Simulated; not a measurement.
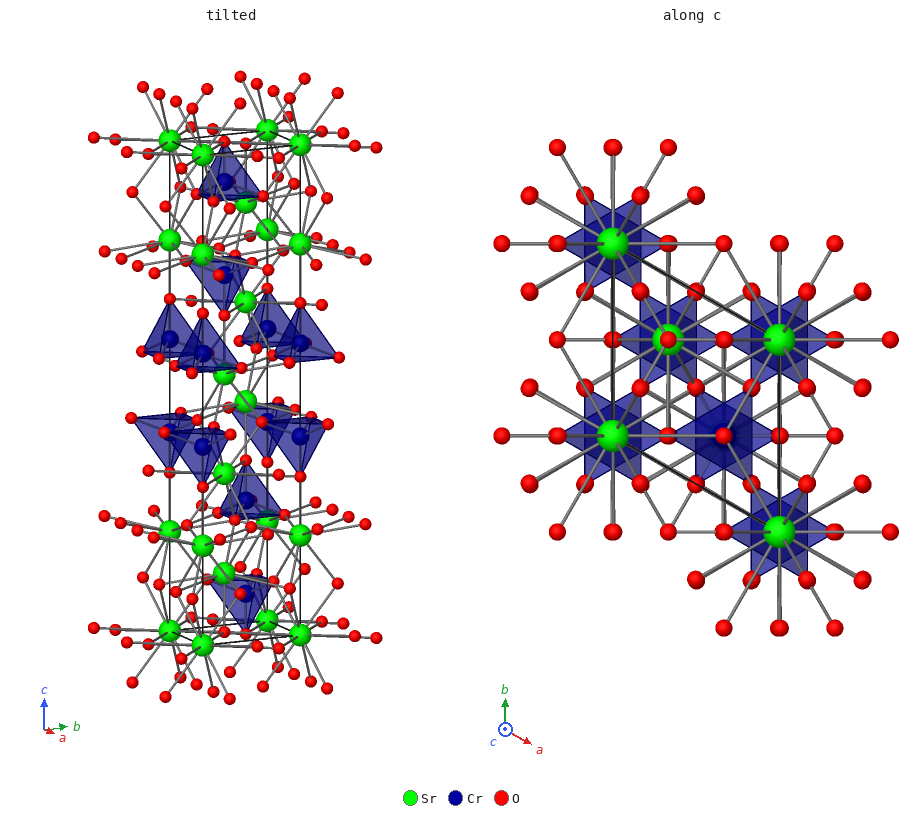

An orthographic polyhedral view of the structure, slightly off an axis and along the c axis. The parallelepiped is the conventional unit cell. Some atoms of the next cells are drawn as well. Cell: a = 5.63 Å, b = 5.63 Å, c = 20.49 Å, α = 90.00°, β = 90.00°, γ = 120.00°.

The structure is a structure as deposited in the Crystallography Open Database, scaled to 104.0 % of the listed volume; no relaxation was done. It was the input of a calculation with the program.

**Summary of the structure:**

The solid is Sr₃Cr₂O₈. The structure has R-3m (No. 166) symmetry and a rhombohedral (trigonal R) lattice. Cell content 9 Sr, 6 Cr, 24 O; Z = 3. The coordination, counted out to bonding distance, is Sr 10 to 12 (mean 10.7), Cr 4 and O 5.

Results below were computed with DFT, PAW plane waves, PBE; the settings were cutoff 420 eV, k-points about 0.33 Å⁻¹ apart, Fermi-Dirac smearing of 0.012 eV, collinear spins.

**Which atoms carry magnetic moments in this run, and how do they order?**

The state reached is ferromagnetic. Sizes: Cr 0.7 μB; net moment 2.0 μB in the run's cell of 13 atoms.

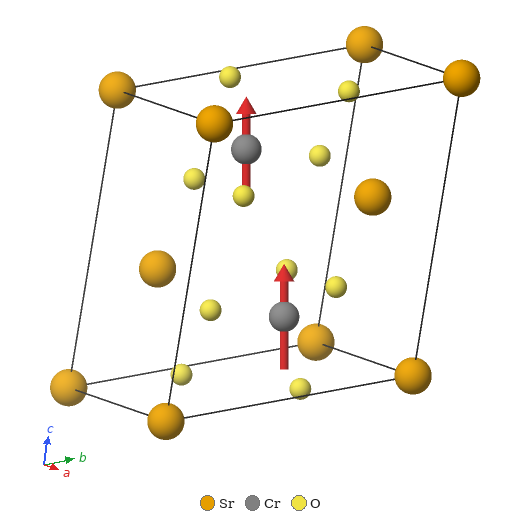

Site moments above 0.25 μB as arrows, small induced ones on non-metal atoms left out (red along the largest or up, blue against, purple across). The run's cell of 13 atoms is drawn in a reduced setting, so axes and origin can differ from the first picture.

**How large a gap does the method give, if there is one?**

No gap: in this calculation bands cross the Fermi level.

**Are forces and stress small enough to call this relaxed?**

No. The largest force is 1.91 eV/Å. The pressure is -4.9 GPa, so the cell would contract.

The run behind this (13 atoms in its input) took 51 s on 2 threads of Arm Neoverse V1, with a peak memory of 1.1 GiB. The command was `dft run input.yaml --threads 2 --pin off --max-ram 5120MiB --backend cpu --events-out ev --progress --plain --runs-dir out`. The host was shared with other jobs. The program was a development build.
